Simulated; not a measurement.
The structure in question:

```yaml
crystal:
  lattice:
    - [2.54137, 0.00000, 0.00000]
    - [-1.27069, 2.20089, 0.00000]
    - [0.00000, 0.00000, 4.51790]
  atoms:
    - { symbol: Ir, position: [0.66667, 0.33333, 0.75000] }
    - { symbol: Ir, position: [0.33333, 0.66667, 0.25000] }
```

What crystal do these data define?

The element is iridium. The atoms follow space group P6_3/mmc (No. 194); the Bravais lattice is primitive hexagonal. The structure is of the kind named hexagonal close-packed (Mg type). The cell holds two atoms. About every Ir there are twelve Ir in an anticuboctahedral arrangement at 2.54 to 2.69 Å. The bonds build a three-dimensional framework.

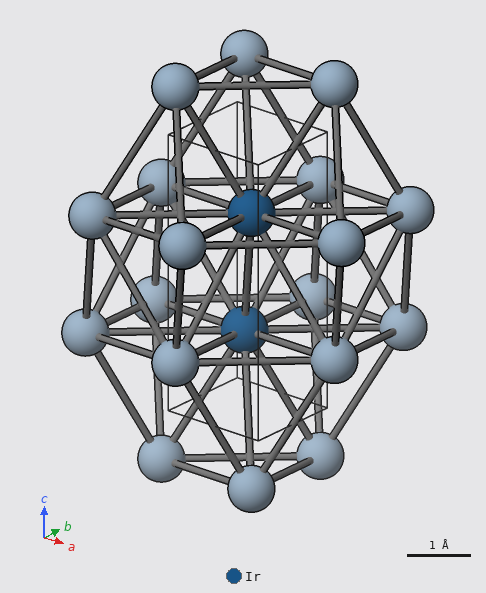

Ball-and-stick drawing of the structure, looking slightly off an axis. The frame is the conventional unit cell; atoms at its boundary are shown with their periodic copies. Periodic images bonded to atoms of the box are shown as well, in fainter colours. Colours: iridium blue.

The starting point was a structure listed in the Materials Project, with elements exchanged, so it need not be a known form of the compound. The cell was then strained or its atoms displaced on purpose. The program was used for an electronic-structure calculation on it.

At this level of theory the cell isn't at rest (compressed, at 75 GPa), so its distances can differ from those at equilibrium, the more so the softer the solid.

Cost: the PBE single point behind this (2 atoms in its input) took 9.2 s of wall time on one thread (processor not recorded). Command: `dft run input.yaml --threads 1 --pin off --max-ram 1331MiB --backend cpu --events-out ev --progress --plain --runs-dir out`. The program was a development build.
